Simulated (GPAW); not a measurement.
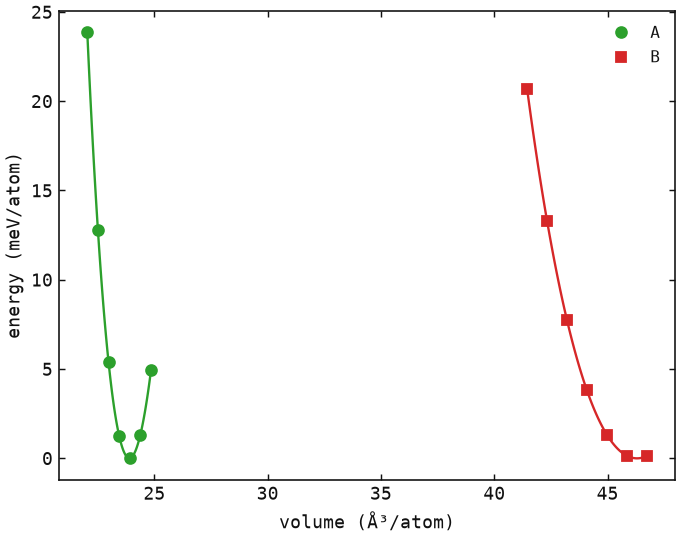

The figure compares two calculations of the energy against volume, each curve from its own zero. The first is for KI, space group Fm-3m (No. 225).

The cell holds 2 atoms.

How it was computed, with GPAW 26.7.0: PAW DFT in plane waves, on a grid or in atomic orbitals, no spin polarisation; energies at scaled volumes of the given cell, shape and fractions fixed, counted from the fit's minimum, third-order Birch-Murnaghan fit. Level: PBE.

k mesh 7×7×7; occupations Fermi–Dirac; smearing width 0.05 eV; potentials GPAW PAW data sets (gpaw data 1.2.1); wave cutoff 600 eV; program settings basis pw.

In the second, K is replaced by Cu on all its sites, which gives CuI in the same structure. The second calculation uses k mesh 8×8×8.

**Which of A and B is the second calculation, and what did the change do?**

A. The equilibrium volume falls from 46.30 to 23.90 Å³/atom (−48 %) and the bulk modulus rises from 10.5 to 44.9 GPa (+328 %).

V0 and the bulk modulus come from third-order Birch–Murnaghan fits.

Time and hardware: of two timed runs behind this (PBE equation of state; inputs of 2 atoms), the shorter needed 2.1 min of wall time and the longer 3.9 min, on one thread of Arm Neoverse N1 or Arm Neoverse V1. The hosts were shared with other jobs, which can slow a run.
